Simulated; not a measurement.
Consider LaAg.

```
La Ag
1.0
     3.80799    0.00000    3.81828
     3.80799    0.00000   -3.81828
     0.00000    3.80799    0.00000
La Ag
2 2
Direct
  0.49621 0.00000 0.49665
  0.99621 0.50000 0.49665
  0.48109 0.50076 0.00362
  0.98109 0.00076 0.00362
```

Space group P1; a structure from a database of computed crystals, not necessarily the ambient phase; changed on purpose from its base cell (atoms moved at random by about 0.05 A).

Computed with Kohn-Sham DFT of a periodic cell, PBE, built-in PAW.

**Predict the valence pseudo-density and electron localisation function between the atoms.**

La–Ag (3.22 Å): the density is about 0.17 e/Å³ at the midpoint; the ELF is about 0.15 at the midpoint (no shared electron pair shows on this line).
La–Ag (3.29 Å): the density is about 0.15 e/Å³ at the midpoint; the ELF is about 0.15 at the midpoint; no localised pair shows between them.

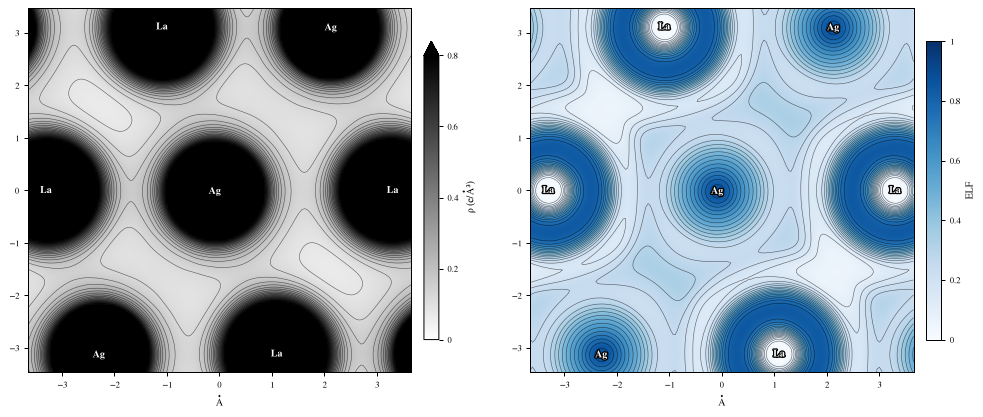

Computed valence pseudo-density and electron localisation function on the (111) plane of the standardised cell, in this order. 

The density is the valence pseudo-density of a PAW calculation; it isn't the true density close to the nuclei.

Time and hardware: the PBE single point behind this (2 atoms in its input) needed 15 s of wall time on 2 threads of Intel Xeon at 2.7 GHz, with a peak memory of 0.52 GiB. Launch command: `dft run input.yaml --threads 2 --pin off --max-ram 5120MiB --backend cpu --events-out ev --progress --plain --runs-dir out`. The host was shared, so the time is rough. The program was a development build.
